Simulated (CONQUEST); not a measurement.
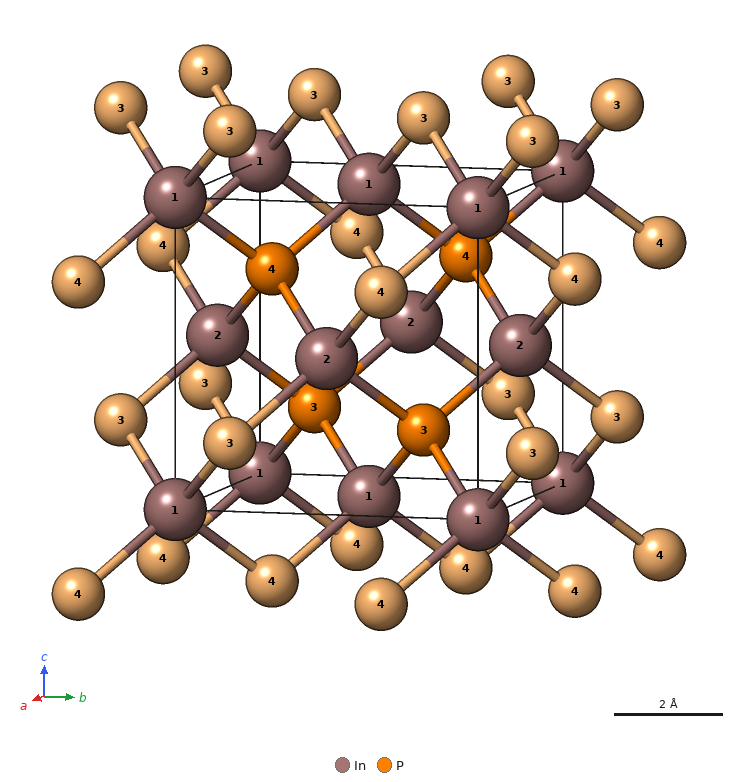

Figure 1. The structure (ball-and-stick view of the cell 2 times as large as that of the calculation, set on its symmetry axes, seen slightly off an axis; neighbours outside the cell are drawn fainter; atoms are numbered from 1 in the order of the input). An atom can appear more than once, as a periodic image. Near neighbours in the periodic cell (some may lie outside the picture): In has 4 P at 2.54 Å; P has 4 In at 2.54 Å.

# InP: single-point calculation at one volume of an equation of state

System: InP (4 atoms in the cell).
Method: Kohn-Sham DFT of a periodic cell, PBEsol, PseudoDojo NC PBEsol, no spin polarisation (CONQUEST 1.3).

The structure derives from an entry of the Crystallography Open Database. It belongs to a series of runs on one base structure; here: volume scaled by 1.0.

Input
```
IO.Title InP
IO.Coordinates coords.dat
IO.FractionalAtomicCoords T
IO.Iprint 2
IO.Iprint_init 1
General.NumberOfSpecies 2
General.PseudopotentialType hamann
AtomMove.TypeOfRun static
AtomMove.FullStress T
Grid.PointsAlongX 40
Grid.PointsAlongY 40
Grid.PointsAlongZ 60
DM.SolutionMethod diagon
Diag.MPMesh T
Diag.GammaCentred T
Diag.MPMeshX 7
Diag.MPMeshY 7
Diag.MPMeshZ 5
Diag.kT 0.00183747
minE.SCTolerance 1e-6
SC.MaxIters 100
IO.AtomChargeOutput T
%block ChemicalSpeciesLabel
1 114.820 In
2 30.970 P
%endblock
```

Launched with:
```bash
OMP_NUM_THREADS=1 Conquest
```

What the program printed
```
Simulation cell dimensions:     7.8317 a0 x     7.8317 a0 x    11.0757 a0

      Atomic coordinates (a0)
         Atom         X         Y         Z  Species
            1    0.0000    0.0000    0.0000        1
            2    3.9158    3.9158    5.5378        1
            3    0.0000    3.9158    2.7689        2
            4    3.9158    0.0000    8.3068        2

         Monkhorst-Pack mesh:   7 x   7 x   5 gamma-centred
        This calculation includes non-local pseudopotentials,
         with a maximum core radius of      8.31263461

    Job title: InP
    Job to be run: static calculation

    Ground state search:
      Support functions represented with PAO basis
      1:1 PAO to SF mapping
      Non-spin-polarised electrons
      Solving for the K matrix using diagonalisation
      Using Fermi-Dirac smearing

    Integration grid size:     40 x   40 x   60

    Integration grid spacing:  0.196 a0 x 0.196 a0 x 0.185 a0

    Number of species:  2
    --------------------------------------------------------
    |   #  mass (au)  Charge (e)  SF Rad (a0)  NSF  Label  |
    --------------------------------------------------------
    |   1    114.820      13.000        8.615   18  In     |
    |   2     30.970       5.000        7.049   13  P      |
    --------------------------------------------------------
          SCF tolerance:                 0.00000100
          SCF iterations:               100

    LibXC version:  6. 2. 2
    Using the GGA functional Perdew, Burke & Ernzerhof SOL
    Using the GGA functional Perdew, Burke & Ernzerhof SOL

           radial cut-off to be used is taken to be max PAO cut-off radius for this species:    8.312635

           greatest ang. mom. for making density from PAOs:  2

           radial cut-off to be used is taken to be max PAO cut-off radius for this species:    6.725484

           greatest ang. mom. for making density from PAOs:  2
    Minimum blocs/proc is     1500. Maximum blocs/proc is     1500
    set_atom_dens: In set_atomic_density, electrons :      36.000000000000
 matrix_size & matrix_size_padH =           62          62

    Screened ion int: energy:    -111.021380425406 Ha

    new_SC_potl: Starting.  Tolerance:  0.10000E-05

    PulayMixSC: Starting Pulay mixing, A_up =  0.500 A_dn =  0.500
    PulayMixSC: Spin non-polarised calculation.
          Harris-Foulkes Energy            :      -146.469036509807722 Ha
          GroundState Energy (E-(1/2)TS)   :      -146.469036519572512 Ha
          Free Energy (E-TS)               :      -146.469036529337330 Ha
          DFT Total Energy                 :      -146.396939253310563 Ha
          Total number of electrons        :        35.999999999999687
    PulayMixSC: Pulay iteration     1 residual:              0.28743E-02
          Harris-Foulkes Energy            :      -146.436865715940939 Ha
          GroundState Energy (E-(1/2)TS)   :      -146.436866199248101 Ha
          Free Energy (E-TS)               :      -146.436866682555262 Ha
          DFT Total Energy                 :      -146.435074112414497 Ha
          Total number of electrons        :        36.000027367648762
    PulayMixSC: Pulay iteration     2 residual:              0.96865E-03
          Harris-Foulkes Energy            :      -146.435956908502106 Ha
          GroundState Energy (E-(1/2)TS)   :      -146.435957202977903 Ha
          Free Energy (E-TS)               :      -146.435957497453700 Ha
          DFT Total Energy                 :      -146.435848164240610 Ha
          Total number of electrons        :        36.000042934259049
    PulayMixSC: Pulay iteration     3 residual:              0.43490E-03
          Harris-Foulkes Energy            :      -146.435864936228711 Ha
          GroundState Energy (E-(1/2)TS)   :      -146.435865240239821 Ha
          Free Energy (E-TS)               :      -146.435865544250930 Ha
          DFT Total Energy                 :      -146.435862200053350 Ha
          Total number of electrons        :        36.000055960170791
    PulayMixSC: Pulay iteration     4 residual:              0.43347E-04
          Harris-Foulkes Energy            :      -146.435863264184604 Ha
          GroundState Energy (E-(1/2)TS)   :      -146.435863568677377 Ha
          Free Energy (E-TS)               :      -146.435863873170149 Ha
          DFT Total Energy                 :      -146.435863255922783 Ha
          Total number of electrons        :        36.000058160680240
    PulayMixSC: Pulay iteration     5 residual:              0.50307E-05
          Harris-Foulkes Energy            :      -146.435863246778752 Ha
          GroundState Energy (E-(1/2)TS)   :      -146.435863550591051 Ha
          Free Energy (E-TS)               :      -146.435863854403323 Ha
          DFT Total Energy                 :      -146.435863242585924 Ha
          Total number of electrons        :        36.000058874833627
    PulayMixSC: Pulay iteration     6 residual:              0.11745E-05
          Harris-Foulkes Energy            :      -146.435863247340535 Ha
          GroundState Energy (E-(1/2)TS)   :      -146.435863551254585 Ha
          Free Energy (E-TS)               :      -146.435863855168634 Ha
          DFT Total Energy                 :      -146.435863247417331 Ha
          Total number of electrons        :        36.000058776662328
    PulayMixSC: Pulay iteration     7 residual:              0.14082E-06
    PulayMixSC: Reached SCF tolerance of  0.14082E-06 after      7 iterations
      | Number of electrons      =        36.000059
      |* band energy as 2Tr[K.H] =       -20.048136217284743 Ha
      |  screened ion-ion energy =      -111.021380425406022 Ha
      |  Ha correction           =         0.845270422575693 Ha
      |  XC correction           =       -16.211617817413391 Ha
      | GS Energy as E-(1/2)TS   =      -146.435863551254585 Ha
      | Free Energy as E-TS      =      -146.435863855168634 Ha
      |* Harris-Foulkes energy   =      -146.435863247340535 Ha
      |* DFT total energy        =      -146.435863247417331 Ha
      |  estimated accuracy      =         0.000000000076795 Ha

    force: Forces on atoms (Ha/a0)
    force:  Atom   X              Y              Z
    force:     1   0.0000000000   0.0000000000   0.0000000000
    force:     2   0.0000000000   0.0000000000   0.0000000000
    force:     3   0.0000000000  -0.0000000000   0.0000000000
    force:     4   0.0000000000  -0.0000000000   0.0000000000

    force: Maximum force :        0.00000000(Ha/a0) on atom         2 in z direction
    force: Force Residual:        0.00000000 Ha/a0
    force: Total stress:         -1.24061566     0.00000000     0.00000000 GPa
                             0.00000000    -1.24061566     0.00000000
                             0.00000000     0.00000000    -1.17315966
    force: Average pressure:      1.21813032 GPa

    force: Finished force
    get_E_and_F: Change in energy during last step of electronic optimisation: -0.56178E-09

    BIBLIOGRAPHY: Please consider citing the following references in the conquest.bib file

    CONQUEST:         Bowler2002pt, Miyazaki2004, Nakata2020
    Basis:            Bowler2019
    DM:               Bowler:2006xr
    Pseudopotentials: Hamann2013, Bowler2019
    XC references from LibXC:
```

File coords.dat
```
    7.8316918409     0.0000000000     0.0000000000
    0.0000000000     7.8316918409     0.0000000000
    0.0000000000     0.0000000000    11.0756848164
4
  0.0000000000   0.0000000000   0.0000000000 1 T T T
  0.5000000000   0.5000000000   0.5000000000 1 T T T
  0.0000000000   0.5000000000   0.2500000000 2 T T T
  0.5000000000   0.0000000000   0.7500000000 2 T T T
```

Key numbers

- outcome: converged
- space group (tolerance 0.01 Å): F-43m (216)
- electrons treated: 36
- free energy: −3984.7229 eV
- gap on the k-point mesh: 0.66 eV
- pressure: 1.22 GPa
- largest force (length of the vector): under 0.001 eV/Å
- hardware: 1 thread of AMD EPYC (Zen 5), 32 GiB of memory available, shared host
- wall time: 46 s
- peak memory: 0.76 GiB
